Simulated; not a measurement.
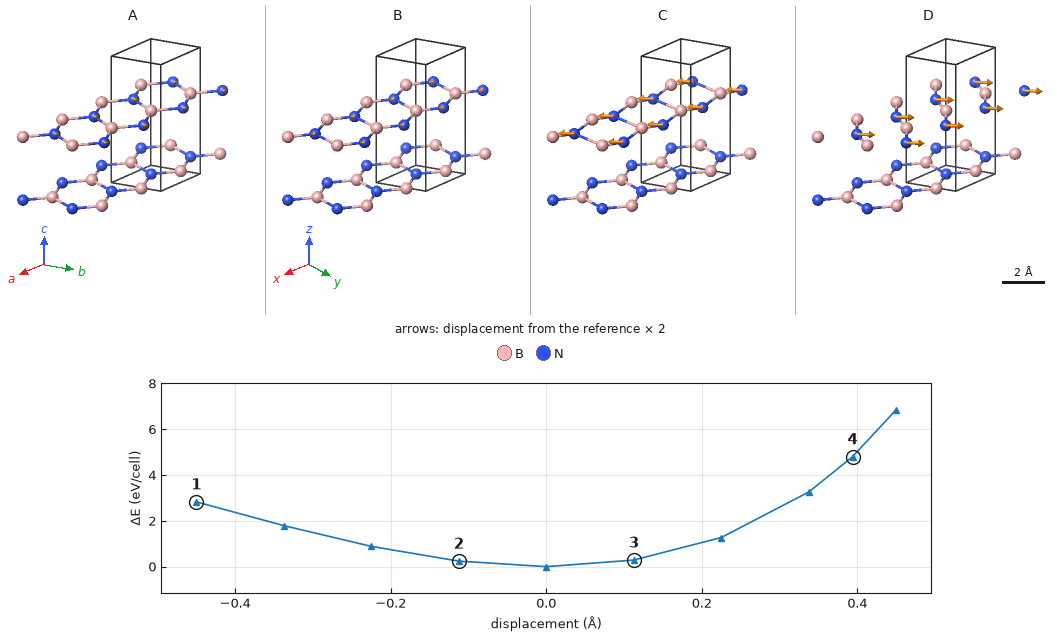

Energy scan for solid BN (P6_3/mmc), in which an N atom (one in each cell of 4 atoms) is moved along Cartesian [1 -1 0], all else fixed. The frames are shuffled; the numbered points of the plot belong to them. Style: ball-and-stick. Shown: the cell of the calculation, repeated 4 × 2 × 1 with one cell outlined, from a free direction. Orange arrows: displacements from the reference.

Theory: DFT PBEsol, scalar-relativistic, plane waves, PAW. Settings: plane-wave cutoff 420 eV; k-point mesh 12 × 12 × 4; occupations gaussian; smearing width 0.05 eV; no spin polarisation. Energies (free energies at the smearing named) are counted from the relaxed crystal.

Match the frames to the points.

Answer. Point 1 is frame D (the displacement −0.45 Å, 2.83 eV/cell); 2 is frame A (the displacement −0.1125 Å, 0.24 eV/cell); 3 is frame B (the displacement 0.1125 Å, 0.29 eV/cell); 4 is frame C (the displacement 0.3938 Å, 4.80 eV/cell). Of the computed points the lowest is at the displacement 0.00 Å, 0.00 eV/cell. At the ends of the scan the energy is 2.83 eV/cell (−0.45 Å) and 6.86 eV/cell (0.45 Å). A fit over the points gives a curvature at zero of about 43 eV/Å². The well is lopsided: at ±0.4500 Å the energy is 2.4 times higher on the positive side. At the highest point the shortest interatomic distance is 1.02 Å, against 1.45 Å in the reference. The distortion takes the space group from P6_3/mmc to Pm.

Time and hardware: 10 of the runs behind this (PBEsol single point; inputs of 4 atoms) needed 1.6 to 11 s of wall time each (median 7.5 s), on one thread of AMD EPYC 7R43 (Zen 3). Launch command: `dft run input.yaml --threads 1 --pin off --max-ram 2560MiB --backend cpu --events-out ev --progress --plain --runs-dir out`. The hosts were shared, and the program was a development build.
